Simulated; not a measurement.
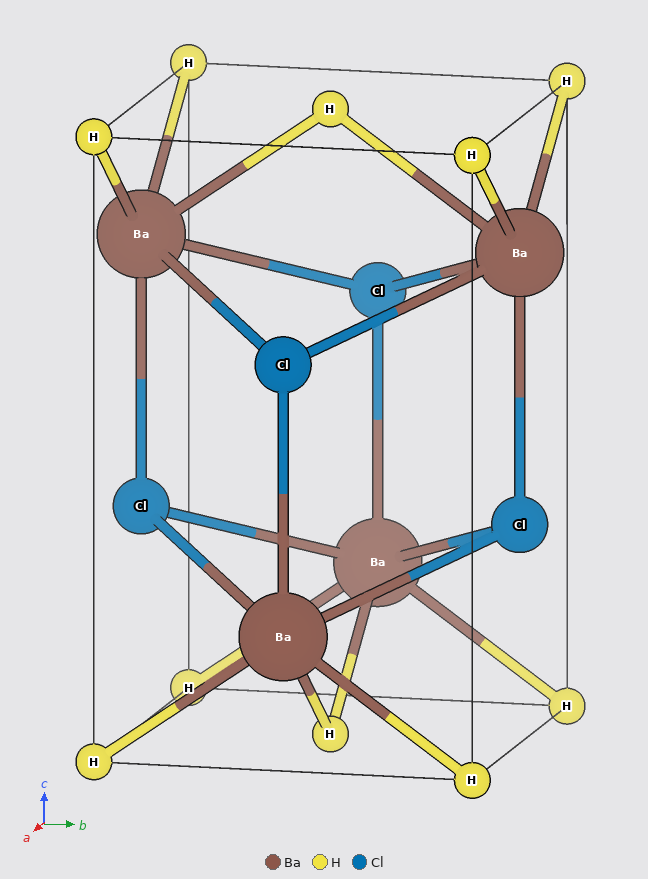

Drawn in the ball-and-stick manner and seen slightly off an axis. Atoms at the boundary of the conventional unit cell (the box) are drawn once for each face, edge or corner they touch.

Cell: a = 4.390 Å, b = 4.390 Å, c = 7.173 Å, α = 90.00°, β = 90.00°, γ = 90.00°.

A stick is drawn for Ba–Cl up to 3.93 Å, Ba–H up to 3.30 Å (cut-off distances).

### Count the atoms and give the formula.

BaHCl. The cell holds 2 Ba, 2 H, 2 Cl, counting shared atoms by their share.

### What is the Hermann-Mauguin symbol of the space group?

P4/nmm (No. 129), with Ba on 2c, H on 2a and Cl on 2c.

### Name the structure type.

PbFCl type.

### Describe the connectivity.

The bonds build a three-dimensional framework.

The model is a structure as deposited in the Crystallography Open Database, scaled to 98.8 % of the listed volume; its atoms and cell weren't optimised. It was the input of a calculation with the program.

The run behind this (6 atoms in its input) needed 39 s on one thread (processor not recorded). The program was a development build.
